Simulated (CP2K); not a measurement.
# A series of single points on SnSe

System: SnSe (Fm-3m, 2 atoms in the cell).
Method: Kohn-Sham DFT of a periodic cell, r2SCAN, GTH-SCAN with UZH-TZVP basis, no spin polarisation (CP2K 2026.2).

The 6 runs differ only in the geometry, by an even scaling of the cell at fixed fractional positions. The structure derives from an entry of the Crystallography Open Database.

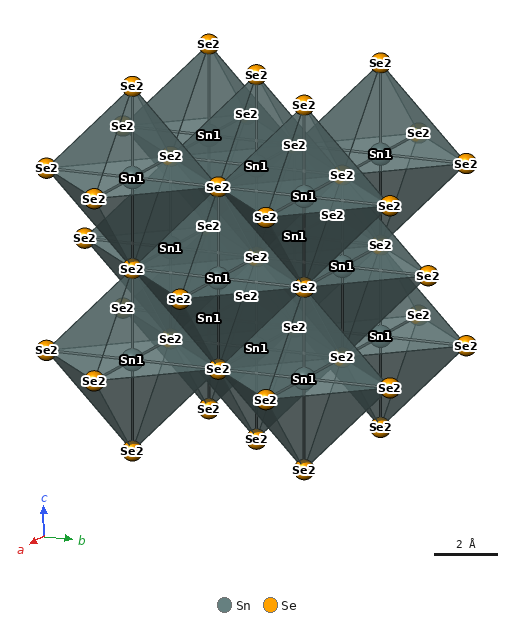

Figure 1. The structure of run 4 (polyhedral view of the cell 4 times as large as that of the calculation, set on its symmetry axes, seen slightly off an axis; polyhedra are completed across the faces of the cell; atoms are numbered from 1 in the order of the input). An atom can appear more than once, as a periodic image.

## Input of run 4
```
&GLOBAL
  PROJECT snse_eos
  RUN_TYPE ENERGY_FORCE
  PRINT_LEVEL LOW
&END GLOBAL
&FORCE_EVAL
  METHOD QS
  STRESS_TENSOR ANALYTICAL
  &DFT
    BASIS_SET_FILE_NAME BASIS_MOLOPT_UZH
    POTENTIAL_FILE_NAME POTENTIAL_UZH
    WFN_RESTART_FILE_NAME previous-RESTART.kp
    &MGRID
      CUTOFF 675
      REL_CUTOFF 60
      NGRIDS 5
    &END MGRID
    &QS
      METHOD GPW
      EPS_DEFAULT 1.0E-10
    &END QS
    &KPOINTS
      SCHEME MONKHORST-PACK 8 8 8
      GAMMA_CENTERED T
      SYMMETRY T
      SYMMETRY_BACKEND SPGLIB
    &END KPOINTS
    &SCF
      SCF_GUESS RESTART
      EPS_SCF 1.0E-6
      MAX_SCF 100
      ADDED_MOS 10
      CHOLESKY OFF
      EPS_EIGVAL 1.0E-7
      &DIAGONALIZATION ON
        ALGORITHM STANDARD
      &END DIAGONALIZATION
      &MIXING ON
        METHOD BROYDEN_MIXING
        ALPHA 0.4
        BETA 1.5
        NBUFFER 8
      &END MIXING
      &SMEAR ON
        METHOD FERMI_DIRAC
        ELECTRONIC_TEMPERATURE [K] 300.557
      &END SMEAR
    &END SCF
    &XC
      &XC_FUNCTIONAL
        &MGGA_X_R2SCAN
        &END MGGA_X_R2SCAN
        &MGGA_C_R2SCAN
        &END MGGA_C_R2SCAN
      &END XC_FUNCTIONAL
    &END XC
    &PRINT
      &KPOINTS ON
      &END KPOINTS
      &MULLIKEN ON
      &END MULLIKEN
      &MO ON
        ENERGIES T
        OCCUPATION_NUMBERS T
        &EACH
          QS_SCF 0
        &END EACH
        ADD_LAST NUMERIC
      &END MO
    &END PRINT
  &END DFT
  &SUBSYS
    &CELL
      ABC 4.2849742590 4.2849742590 4.2849742590
      ALPHA_BETA_GAMMA 59.9999999993 59.9999999999 60.0000000003
      PERIODIC XYZ
    &END CELL
    &COORD
      Sn  0.0000000000 0.0000000000 0.0000000000
      Se  4.2849742590 2.4739310419 1.7493334159
    &END COORD
    &KIND Sn
      BASIS_SET TZVP-MOLOPT-SCAN-GTH-q4
      POTENTIAL GTH-SCAN-q4
    &END KIND
    &KIND Se
      BASIS_SET TZVP-MOLOPT-SCAN-GTH-q6
      POTENTIAL GTH-SCAN-q6
    &END KIND
    &PRINT
      &ATOMIC_COORDINATES ON
      &END ATOMIC_COORDINATES
      &CELL ON
      &END CELL
    &END PRINT
  &END SUBSYS
  &PRINT
    &FORCES ON
    &END FORCES
    &STRESS_TENSOR ON
    &END STRESS_TENSOR
  &END PRINT
&END FORCE_EVAL
```

Command:
```bash
OMP_NUM_THREADS=1 cp2k.psmp -i snse_eos.inp -o snse_eos.out
```

Lattice vectors (Å) and fractional positions of run 4:
```
   4.284974    0.000000    0.000000
   2.142487    3.710897    0.000000
   2.142487    1.236966    3.498667
Sn  0.000000  0.000000  0.000000
Se  0.500000  0.500000  0.500000
```

Run 5 has the same physical settings and fractional positions; its lattice vectors (Å) are:
```
   4.312800    0.000000    0.000000
   2.156400    3.734994    0.000000
   2.156400    1.244998    3.521386
```

## Results, with one run withheld

```tsv
run	volume per atom (Å³)	free energy per atom, from the lowest run given (meV)	pressure (GPa)	gap on the mesh (eV)
1	25.635	1.28	0.97	0.70
2	26.180	0.00	−0.19	0.60
3	26.725	2.44	−1.23	0.51
4	27.816	17.09	−3.00	0.34
5	28.362	?	?	?
6	28.907	42.55	−4.42	0.18
```

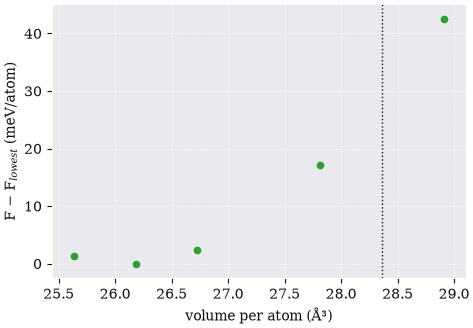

Figure 2. Free energy per atom of the runs given; the dotted line marks run 5.

Estimate the energy of run 5 from the others.

A cubic polynomial in V^(−2/3) (the Birch–Murnaghan form), fitted to the 5 runs given, misses them by at most 0.01 meV per atom. With x = V^(−2/3) − 0.11108 Å⁻², it reads F = 5.1036 − 3950.8 x + 7.5276e+05 x² + 9.2661e+05 x³ (meV per atom). At run 5 it gives 28.62 meV per atom, and the run itself gives 28.62. The slope of the fit gives a pressure −dF/dV of −3.75 GPa there, and the run prints −3.75 GPa. The fit has its minimum at 26.086 Å³ per atom, where V d²F/dV² gives 53.6 GPa: the bulk modulus at this level, since symmetry fixes the shape and the positions. The gap on the mesh goes, without turning, from 0.70 eV in run 1 to 0.18 eV in run 6; run 5 has 0.26 eV. These are gaps of this functional on this mesh, which can miss the band edges; they aren't the measured gap.

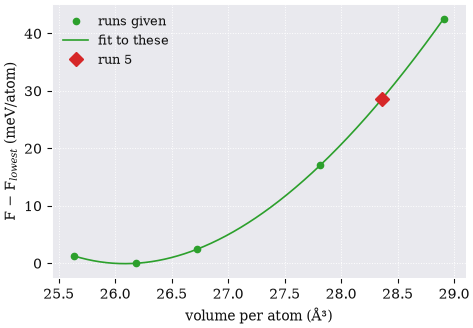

Figure 3. The fit and the withheld run.

## Some lines of the output (run 5)
```
[...]
  Total energy:                                               -13.01899412516105
  Total energy (extrapolated to T->0):                        -13.01899350331800
 MO| E(Fermi):            0.159775 a.u.          4.347693 eV
 MO| Band gap:            0.086463 a.u.          2.352791 eV
 MO| Band gap:            0.201410 a.u.          5.480642 eV
 MO| Band gap:            0.294971 a.u.          8.026567 eV
 MO| Band gap:            0.280907 a.u.          7.643855 eV
 MO| Band gap:            0.221885 a.u.          6.037796 eV
 MO| Band gap:            0.137379 a.u.          3.738283 eV
 MO| Band gap:            0.107369 a.u.          2.921668 eV
 MO| Band gap:            0.197299 a.u.          5.368782 eV
 MO| Band gap:            0.135849 a.u.          3.696649 eV
 MO| Band gap:            0.088919 a.u.          2.419618 eV
 MO| Band gap:            0.095951 a.u.          2.610949 eV
```

Timing: 6 timed runs behind this (r2SCAN single point; inputs of 2 atoms) took 37 to 62 s of wall time each (median 52 s), on one thread of AMD EPYC 7R43 (Zen 3). The hosts were shared, so the times are rough.
